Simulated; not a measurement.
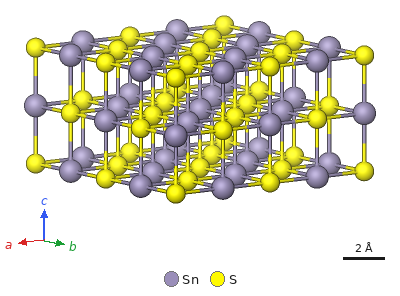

Starting structure of a crystal of SnS (set up in Fm-3m). The picture is a ball-and-stick view of the conventional cell (4 times the calculation's cell), repeated 2 × 2 × 1 with one cell outlined, seen from a free direction. Lengths and directions refer to the drawn axes.

The run lets cell and atoms move.

Method: Kohn-Sham DFT of a periodic cell, PBE with D3(BJ), built-in PAW.

Input file:
```yaml
crystal:
  lattice:
    - [0.0, 2.9, 2.9]
    - [2.9, 0.0, 2.9]
    - [2.9, 2.9, 0.0]
  atoms:
    - { symbol: Sn, position: [0.5, 0.5, 0.5] }
    - { symbol: S, position: [0.0, 0.0, 0.0] }
hamiltonian:
  xc: pbe
  pseudopotentials: { kind: paw }
  dispersion: d3bj
kpoints:
  mp_grid: { grid: [8, 8, 8] }
scf:
  occupations: { method: fermi_dirac, width: 0.05 }
output:
  forces: true
  stress: true
  eigenvalues: true
relax:
  f_tol: 0.01
  max_steps: 40
  cell: { stress_tol: 0.05 }
```

Command:
```bash
dft run input.yaml --threads 2 --pin off --max-ram 5632MiB --backend cpu --events-out ev --progress --plain --runs-dir out
```

### Predict the outcome.

Over 2 accepted moves (3 points after the start) the energy falls by 1.2 meV per atom. All forces vanish by symmetry, so only the cell relaxes. The pressure goes from −0.95 to −0.01 GPa. At 1 point the geometry stayed and the basis and grid were re-selected for the new cell (energy shift of 0.1 meV per atom at most each time). The atoms keep their places relative to the cell (all moves are under 0.005 Å). The drawn cell changes as follows: a = b = c 5.800 → 5.768 Å (−0.5 %); the volume changes by −1.6 %. Among the contacts that change: S–Sn 2.900 → 2.884 Å. The space group stays Fm-3m (No. 225). The run took 1.7 s on 2 threads of Intel(R) Xeon(R) 6975P-C (Granite Rapids), on a shared host, peak memory 0.37 GiB.

Step by step:

```
step  E − E(0), meV/atom  pressure, GPa  volume, Å³/atom                      note
   0                0.00          -0.95           24.389                          
   1               -0.96           0.52           23.776                          
   2               -1.27          -0.01           23.991                          
   3               -1.21          -0.01           23.991  same geometry, new basis
```
